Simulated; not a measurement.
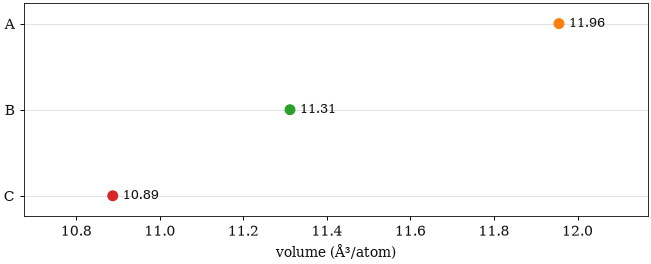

Plotted: volume by functional for Cu, space group Fm-3m (No. 225). The labels are replaced by letters. In alphabetical order the cases are: LDA; PBE; PBE+D3(BJ).

Cell as given: a = 2.556 Å, b = 2.556 Å, c = 2.556 Å, α = 60.00°, β = 60.00°, γ = 60.00°; 1 atom.

Computed with an electronic-structure code: volume and cell lengths of one structure relaxed by several density functionals; plane waves with PAW datasets, Γ-centred k mesh. All runs: no spin polarisation.

| setting | value |
| --- | --- |
| occupations | Gaussian |
| smearing width | 0.1 eV |

The space group named is that of the starting cell.

Q: Which letter stands for which functional?

A: A: PBE (12.0 Å³/atom); B: PBE+D3(BJ) (11.3 Å³/atom); C: LDA (10.9 Å³/atom).

Cost: 3 of the runs behind this needed 2.3 to 22 s of wall time each, on 1 to 4 threads of Arm Neoverse V1 or Intel Xeon 6975P-C (Granite Rapids). The hosts were shared, so the times are rough. The program was a development build.
